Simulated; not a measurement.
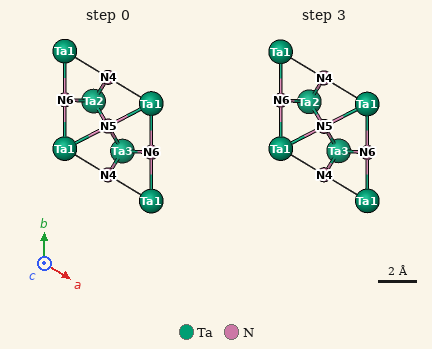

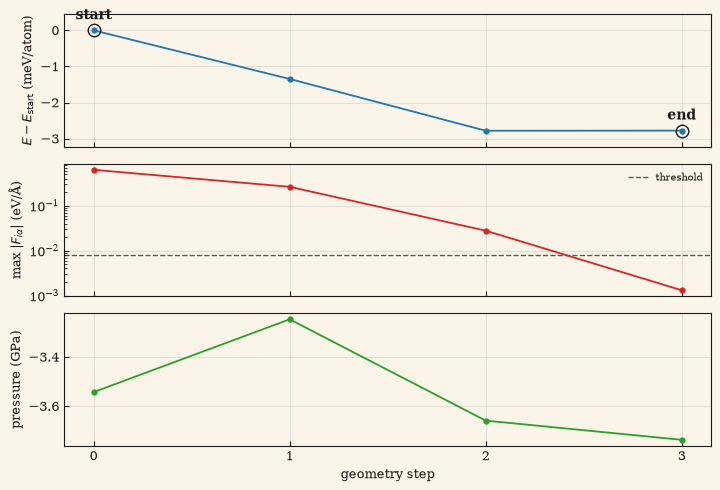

First and last geometry of a relaxation of crystalline TaN (set up in Cmmm), with the history of the run. The picture is a ball-and-stick view of the cell of the calculation, seen along the c axis.

Case: uniaxial strain along a of +4.0 %; b, c and atoms relaxed.

All numbers below come from DFT PBEsol, scalar-relativistic, plane waves, PAW. Set-up: plane-wave cutoff 420 eV; k-point mesh 12 × 12 × 12; occupations gaussian; smearing width 0.1 eV; no spin polarisation; cell relaxed at fixed a, angles; force threshold 0.008 eV/Å; at most 40 steps.

Question: Read the history and describe the run.

Answer: The run was cut off at its time limit before the relaxation converged, so the last structure is only a point on the way. The largest moves relative to the cell, 0.020 Å, are those of Ta2 and Ta3. Ta2 goes along [−1 −2 0]. N stays in place. The drawn cell changes as follows: a unchanged at 5.413 Å, b 5.219 → 5.184 Å (−0.7 %), c 2.875 → 2.888 Å (+0.5 %); the volume changes by −0.2 %. Some distances before and after: Ta1–Ta2 3.304 → 3.272 Å, Ta2–Ta3 3.088 → 3.063 Å, Ta2–Ta3 (another image) 2.975 → 2.994 Å, Ta1–N6 2.610 → 2.592 Å. Within 0.06 Å the space group is Cmmm at the start and Cmmm at the end; at a tighter tolerance it can be lower. After 3 geometry steps the energy has fallen by 2.8 meV per atom. The largest force component goes from 0.63 to 0.0013 eV/Å. Pressure: −3.54 GPa at the start and −3.74 GPa at the end.

Time and hardware: the PBEsol cell relaxation behind this (6 atoms in its input) was stopped at its time limit after 6.1 min of wall time on one thread of Arm Neoverse V1, with a peak memory of 1 GiB. Launch command: `dft run input.yaml --threads 1 --pin off --max-ram 2560MiB --backend cpu --events-out ev --progress --plain --runs-dir out`. The host was shared, and the program was a development build.
